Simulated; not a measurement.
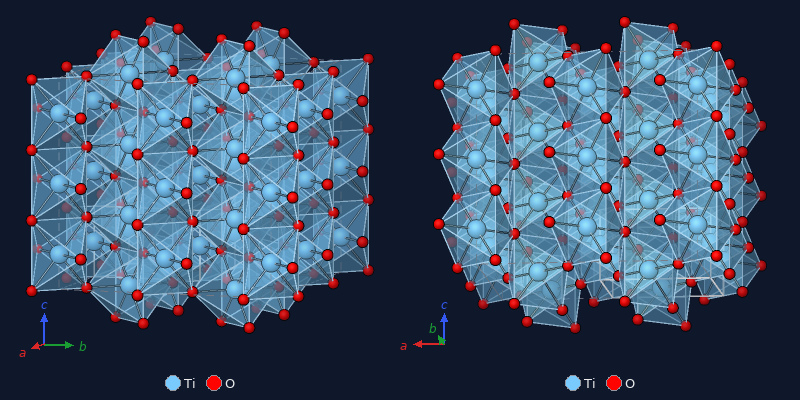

Polyhedra are drawn about Ti (bonds: O–Ti below 2.3 Å); other atoms are plain spheres. Two views of the same piece.

System TiO₂ (space group P4_2/mnm, No. 136); source of the atomic positions: the geometry relaxed at a target pressure of -2 GPa with the program, DFT PBE, scalar-relativistic, plane waves, PAW.

### What figure surrounds each Ti atom, and what does it share with the other drawn polyhedra?

Ti: TiO6 octahedron, sharing edges with two neighbours and corners with eight neighbours.

### How do these polyhedra hang together as a whole?

They form a three-dimensional framework of corner- and edge-sharing octahedra.

The run behind this (6 atoms in its input) took 25 s on one thread of Intel Xeon 6975P-C (Granite Rapids), with a peak memory of 0.45 GiB. The host was shared, so the time is rough. The program was a development build.
